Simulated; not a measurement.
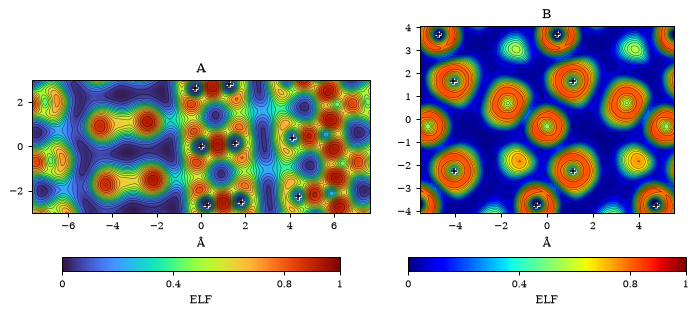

The ELF of 2 systems, each on a plane through atoms (crosses mark nuclei in the plane).

These are results of an electronic-structure code, DFT PBE, scalar-relativistic, plane waves, PAW, not measurements.

System 1: C, the (110) plane of the conventional cell. Space group C2/m; changed on purpose from its base cell (strain +0.0750 x Voigt [0, 1, 0, 0, 0, 0], atoms carried along); computed pressure about −25 GPa in this cell.

```
CELL_PARAMETERS angstrom
0.00000 4.69433 0.00000
-2.52118 0.00000 0.00000
0.00000 -1.56478 14.49111
ATOMIC_POSITIONS crystal
C 0.51778 0.50000 0.05335
C 0.01778 0.00000 0.05335
C 0.48222 0.50000 0.94665
C 0.98222 0.00000 0.94665
C 0.67260 0.50000 0.51781
C 0.17260 0.00000 0.51781
C 0.32740 0.50000 0.48219
C 0.82740 0.00000 0.48219
C 0.70815 0.50000 0.62444
C 0.20815 0.00000 0.62444
C 0.29185 0.50000 0.37556
C 0.79185 0.00000 0.37556
C 0.76813 0.50000 0.80440
C 0.26813 0.00000 0.80440
C 0.23187 0.50000 0.19560
C 0.73187 0.00000 0.19560
C 0.80368 0.50000 0.91104
C 0.30368 0.00000 0.91104
C 0.19632 0.50000 0.08896
C 0.69632 0.00000 0.08896
C 0.91047 0.50000 0.23142
C 0.41047 0.00000 0.23142
C 0.08953 0.50000 0.76858
C 0.58953 0.00000 0.76858
C 0.94658 0.50000 0.33974
C 0.44658 0.00000 0.33974
C 0.05342 0.50000 0.66026
C 0.55342 0.00000 0.66026
```

System 2: ZrO2, the (011) plane of the conventional cell. Space group P2₁/c.

**Which map belongs to which system?**

Panel A is system 1, C: the plane holds C. C–C (1.55 Å): the ELF peaks at about 0.95 between the atoms; localised, covalent bonding. Panel B is system 2, ZrO2: the plane holds Zr and O. Zr–O (2.17 Å): the ELF peaks at about 0.85 in the valence shell of O, 0.6 Å from its nucleus, and drops to about 0.20 between the two atoms; no localised pair shows between them.

Wall times: PBE single point (14 atoms), 78 s on 4 threads of Intel Xeon at 2.5 GHz (Skylake/Cascade Lake); PBE cell relaxation (12 atoms), 7.5 min on 2 threads of AMD EPYC 7571. Launch command of the longer: `dft run input.yaml --threads 2 --pin off --max-ram 5120MiB --backend cpu --events-out ev --progress --plain --runs-dir out`. This isn't a like-for-like benchmark. The hosts were shared, so the times are rough. The program was a development build.
